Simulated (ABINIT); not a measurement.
# Single-point calculation of Si

Si (2 atoms in the cell), computed with Kohn-Sham DFT of a periodic cell, LDA, PseudoDojo NC SR LDA v0.4.1 standard, no spin polarisation (ABINIT 10.8.3).

The structure derives from a Materials Project entry.

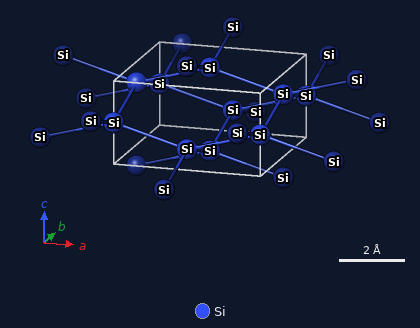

*The input geometry (ball-and-stick view of the cell 2 times as large as that of the calculation, set on its symmetry axes, seen slightly off an axis; neighbours outside the cell are drawn fainter). An atom can appear more than once, as a periodic image.*

The input:
```
pp_dirpath "./"
pseudos "Si.upf"

acell 3*1.0
rprim
    -4.4812441950     4.4812441950     2.5119475339
     4.4812441950    -4.4812441950     2.5119475339
     4.4812441950     4.4812441950    -2.5119475339
ntypat 1
znucl 14
natom 2
typat 1 1
xred
     0.5000000000     0.5000000000     0.0000000000
     0.2500000000     0.7500000000     0.5000000000

ecut 14.0

kptopt 1
ngkpt 8 8 8
nshiftk 1
shiftk 0.0 0.0 0.0

ixc 7

nband 8
occopt 3
tsmear 0.05 eV

nstep 100
tolvrs 1.0e-10

iomode 3
prtwf 0
prteig 0
prtebands 0
enunit 1
prtden 1
prtvha 1
prtvclmb 1
prtpot 1
prtelf 1
```

Command:
```bash
mpirun --bind-to none -np 4 abinit run.abi > log 2>&1
```

What the program printed:
```
.Version 10.8.3 of ABINIT
 Symmetries : space group I4_1/a m d (#141); Bravais tI (body-center tetrag.)
================================================================================
 Values of the parameters that define the memory need of the present run
     intxc =       0    ionmov =       0      iscf =       7    lmnmax =       6
     lnmax =       6     mgfft =      24  mpssoang =       3    mqgrid =    3001
     natom =       2  nloc_mem =       1    nspden =       1   nspinor =       1
    nsppol =       1      nsym =      16    n1xccc =    2501    ntypat =       1
    occopt =       3   xclevel =       1
       mpw =         516          nfft =       13824          nkpt =          59
================================================================================
================================================================================

--------------------------------------------------------------------------------
------------- Echo of variables that govern the present computation ------------
--------------------------------------------------------------------------------
 -outvars: echo values of preprocessed input variables --------
            acell      1.0000000000E+00  1.0000000000E+00  1.0000000000E+00 Bohr
              amu      2.80855000E+01
             ecut      1.40000000E+01 Hartree
           enunit           1
                       outvar_i_n : Printing only first  50 k-points.
              ixc           7
                       outvar_i_n : Printing only first  50 k-points.
         kptrlatt        8    0    0      0    8    0      0    0    8
          kptrlen      4.01911605E+01
            natom           2
            nband           8
            ngfft          24      24      24
             nkpt          59
            nstep         100
             nsym          16
           ntypat           1
                       prtocc : prtvol=0, do not print more k-points.
           occopt           3
        prtebands           0
           prteig           0
           prtelf           1
           prtpot           1
         prtvclmb           1
           prtvha           1
            prtwf           0
            rprim     -4.4812441950E+00  4.4812441950E+00  2.5119475339E+00
                       4.4812441950E+00 -4.4812441950E+00  2.5119475339E+00
                       4.4812441950E+00  4.4812441950E+00 -2.5119475339E+00
          spgroup         141
           tolvrs      1.00000000E-10
           tsmear      1.83746611E-03 Hartree
            typat      1  1
                       outvars : Printing only first  50 k-points.
           xangst     -5.3067824853E-17  1.5366074069E-16  1.3292653890E+00
                       2.3713723029E+00  0.0000000000E+00  6.6463269451E-01
            xcart     -1.0028365507E-16  2.9037671621E-16  2.5119475339E+00
                       4.4812441950E+00  0.0000000000E+00  1.2559737669E+00
             xred      5.0000000000E-01  5.0000000000E-01  2.1209852985E-17
                       2.5000000000E-01  7.5000000000E-01  5.0000000000E-01
            znucl       14.00000

================================================================================

 chkinp: Checking input parameters for consistency.

================================================================================
== DATASET  1 ==================================================================

--- !DatasetInfo
iteration_state: {dtset: 1, }
dimensions: {natom: 2, nkpt: 59, mband: 8, nsppol: 1, nspinor: 1, nspden: 1, mpw: 516, }
cutoff_energies: {ecut:  14.0, pawecutdg:  -1.0, }
electrons: {nelect:   8.00000000E+00, charge:   0.00000000E+00, occopt:   3.00000000E+00, tsmear:   1.83746611E-03, }
meta: {optdriver: 0, ionmov: 0, optcell: 0, iscf: 7, paral_kgb: 0, }
...

 Exchange-correlation functional for the present dataset will be:
  LDA: Perdew-Wang 92 LSD fit to Ceperley-Alder data - ixc=7
  J.P.Perdew and Y.Wang, PRB 45, 13244 (1992)

 Real(R)+Recip(G) space primitive vectors, cartesian coordinates (Bohr,Bohr^-1):
 R(1)= -4.4812442  4.4812442  2.5119475  G(1)=  0.0000000  0.1115762  0.1990487
 R(2)=  4.4812442 -4.4812442  2.5119475  G(2)=  0.1115762  0.0000000  0.1990487
 R(3)=  4.4812442  4.4812442 -2.5119475  G(3)=  0.1115762  0.1115762  0.0000000
 Unit cell volume ucvol=  2.0177520E+02 bohr^3
 Angles (23,13,12)=  9.78034512E+01  9.78034512E+01  1.36756567E+02 degrees

 getcut: wavevector=  0.0000  0.0000  0.0000  ngfft=  24  24  24
         ecut(hartree)=     14.000   => boxcut(ratio)=   2.09330

--- Pseudopotential description ------------------------------------------------
- pspini: atom type   1  psp file is ./Si.upf
12 -1012 2 -1 1510                            pspcod,pspxc,lmax,lloc,mmax
     nproj     2     2     2

   1.06720633E+02                                ecore*ucvol(ha*bohr**3)
--------------------------------------------------------------------------------

================================================================================

--- !BeginCycle
iteration_state: {dtset: 1, }
solver: {iscf: 7, nstep: 100, nline: 4, wfoptalg: 0, }
tolerances: {tolvrs: 1.00E-10, }
...

     iter   Etot(hartree)      deltaE(h)  residm     vres2
 ETOT  1  -8.5071330335932    -8.507E+00 2.076E-02 3.846E-01
 ETOT  2  -8.5094146111009    -2.282E-03 4.177E-03 7.440E-03
 ETOT  3  -8.5094165034803    -1.892E-06 2.526E-03 5.080E-05
 ETOT  4  -8.5094165220909    -1.861E-08 9.693E-04 3.029E-07
 ETOT  5  -8.5094165221736    -8.263E-11 9.923E-04 1.142E-09
 ETOT  6  -8.5094165221739    -3.020E-13 2.365E-04 1.421E-12

 At SCF step    6       vres2   =  1.42E-12 < tolvrs=  1.00E-10 =>converged.

 Compute ELF
--------------------------------------------------------------------------------

 Compute kinetic energy density

 Compute gradient of the electron density
 Electron Localization Function (ELF) [min:0;max:1]
)     Maximum=    8.7246E-01  at reduced coord.    0.4167    0.6250    0.7917
)     Minimum=    1.0516E-06  at reduced coord.    0.5000    0.5000    0.0000
   Integrated=    9.7849E+01

--------------------------------------------------------------------------------
 End of ELF section

 Cartesian components of stress tensor (hartree/bohr^3)
  sigma(1 1)=  4.95747370E-05  sigma(3 2)=  0.00000000E+00
  sigma(2 2)=  4.95747370E-05  sigma(3 1)=  0.00000000E+00
  sigma(3 3)=  2.15387785E-06  sigma(2 1)=  0.00000000E+00

--- !ResultsGS
iteration_state: {dtset: 1, }
comment   : Summary of ground state results
lattice_vectors:
- [ -4.4812442,   4.4812442,   2.5119475, ]
- [  4.4812442,  -4.4812442,   2.5119475, ]
- [  4.4812442,   4.4812442,  -2.5119475, ]
lattice_lengths: [   6.81711,    6.81711,    6.81711, ]
lattice_angles: [ 97.803,  97.803, 136.757, ] # degrees, (23, 13, 12)
lattice_volume:   2.0177520E+02
convergence: {deltae: -3.020E-13, res2:  1.421E-12, residm:  2.365E-04, diffor: null, }
etotal    :  -8.50941652E+00
entropy   :   0.00000000E+00
fermie    :   2.92845395E-01
cartesian_stress_tensor: # hartree/bohr^3
- [  4.95747370E-05,   0.00000000E+00,   0.00000000E+00, ]
- [  0.00000000E+00,   4.95747370E-05,   0.00000000E+00, ]
- [  0.00000000E+00,   0.00000000E+00,   2.15387785E-06, ]
pressure_GPa:  -9.9348E-01
xred      :
- [  5.0000E-01,   5.0000E-01,   2.1210E-17, Si]
- [  2.5000E-01,   7.5000E-01,   5.0000E-01, Si]
cartesian_forces: # hartree/bohr
- [ -0.00000000E+00,  -0.00000000E+00,  -0.00000000E+00, ]
- [ -0.00000000E+00,  -0.00000000E+00,  -0.00000000E+00, ]
force_length_stats: {min:   0.00000000E+00, max:   0.00000000E+00, mean:   0.00000000E+00, }
...

 Integrated electronic density in atomic spheres:
 ------------------------------------------------
 Atom  Sphere_radius  Integrated_density
    1        2.00000          1.74942510
    2        2.00000          1.74942510
================================================================================

 ----iterations are completed or convergence reached----

 Mean square residual over all n,k,spin=   14.521E-07; max=  23.648E-05
 reduced coordinates (array xred) for    2 atoms
       0.500000000000      0.500000000000      0.000000000000
       0.250000000000      0.750000000000      0.500000000000
 rms dE/dt=  0.0000E+00; max dE/dt=  0.0000E+00; dE/dt below (all hartree)
    1       0.000000000000      0.000000000000      0.000000000000
    2       0.000000000000      0.000000000000      0.000000000000

 cartesian coordinates (angstrom) at end:
    1     -0.00000000000000     0.00000000000000     1.32926538902208
    2      2.37137230287659     0.00000000000000     0.66463269451104

 cartesian forces (hartree/bohr) at end:
    1     -0.00000000000000    -0.00000000000000    -0.00000000000000
    2     -0.00000000000000    -0.00000000000000    -0.00000000000000
 frms,max,avg= 0.0000000E+00 0.0000000E+00   0.000E+00  0.000E+00  0.000E+00 h/b

 cartesian forces (eV/Angstrom) at end:
    1     -0.00000000000000    -0.00000000000000    -0.00000000000000
    2     -0.00000000000000    -0.00000000000000    -0.00000000000000
 frms,max,avg= 0.0000000E+00 0.0000000E+00   0.000E+00  0.000E+00  0.000E+00 e/A
 length scales=  1.000000000000  1.000000000000  1.000000000000 bohr
              =  0.529177210544  0.529177210544  0.529177210544 angstroms
 Fermi (or HOMO) energy (eV) =   7.96873   Average Vxc (eV)= -10.85800
 Eigenvalues (   eV  ) for nkpt=  59  k points:
 kpt#   1, nband=  8, wtk=  0.00195, kpt=  0.0000  0.0000  0.0000 (reduced coord)
  -5.93508    5.50228    5.50228    6.13149    9.53852   15.43861   16.91443   16.95421
 prteigrs : prtvol=0 or 1, do not print more k-points.

--- !EnergyTerms
iteration_state     : {dtset: 1, }
comment             : Components of total free energy in Hartree
kinetic             :  3.15846498704614E+00
hartree             :  8.90299705590502E-02
xc                  : -3.15149631574068E+00
Ewald energy        : -9.82209177547456E+00
psp_core            :  5.28908586094931E-01
local_psp           : -6.05116279950873E-01
non_local_psp       :  1.29322579738893E+00
internal            : -8.50907503007707E+00
'-kT*entropy'       : -3.41492096794510E-04
total_energy        : -8.50941652217386E+00
total_energy_eV     : -2.31553019712805E+02
band_energy         :  7.18159846033133E-01
...

 Cartesian components of stress tensor (hartree/bohr^3)
  sigma(1 1)=  4.95747370E-05  sigma(3 2)=  0.00000000E+00
  sigma(2 2)=  4.95747370E-05  sigma(3 1)=  0.00000000E+00
  sigma(3 3)=  2.15387785E-06  sigma(2 1)=  0.00000000E+00

-Cartesian components of stress tensor (GPa)         [Pressure= -9.9348E-01 GPa]
- sigma(1 1)=  1.45853912E+00  sigma(3 2)=  0.00000000E+00
- sigma(2 2)=  1.45853912E+00  sigma(3 1)=  0.00000000E+00
- sigma(3 3)=  6.33692743E-02  sigma(2 1)=  0.00000000E+00

== END DATASET(S) ==============================================================
================================================================================

 -outvars: echo values of variables after computation  --------
            acell      1.0000000000E+00  1.0000000000E+00  1.0000000000E+00 Bohr
           etotal     -8.5094165222E+00
            fcart     -0.0000000000E+00 -0.0000000000E+00 -0.0000000000E+00
                      -0.0000000000E+00 -0.0000000000E+00 -0.0000000000E+00
            rprim     -4.4812441950E+00  4.4812441950E+00  2.5119475339E+00
                       4.4812441950E+00 -4.4812441950E+00  2.5119475339E+00
                       4.4812441950E+00  4.4812441950E+00 -2.5119475339E+00
           strten      4.9574736988E-05  4.9574736988E-05  2.1538778532E-06
                       0.0000000000E+00  0.0000000000E+00  0.0000000000E+00
           xangst     -5.3067824853E-17  1.5366074069E-16  1.3292653890E+00
                       2.3713723029E+00  0.0000000000E+00  6.6463269451E-01
             xred      5.0000000000E-01  5.0000000000E-01  2.1209852985E-17
                       2.5000000000E-01  7.5000000000E-01  5.0000000000E-01
 Calculation completed.
```

Summary:

- outcome: converged
- space group (tolerance 0.01 Å): I4₁/amd (141)
- electrons treated: 8
- free energy: −231.5530 eV
- Fermi energy: 7.969 eV
- gap on the k-point mesh: none (metallic)
- pressure: −0.99 GPa
- largest force (length of the vector): under 0.001 eV/Å
- hardware: 4 threads of Arm Neoverse V2, 112 GiB of memory available, shared host
- wall time: 2.3 s (CPU time 8.5 s)
- peak memory: 0.24 GiB
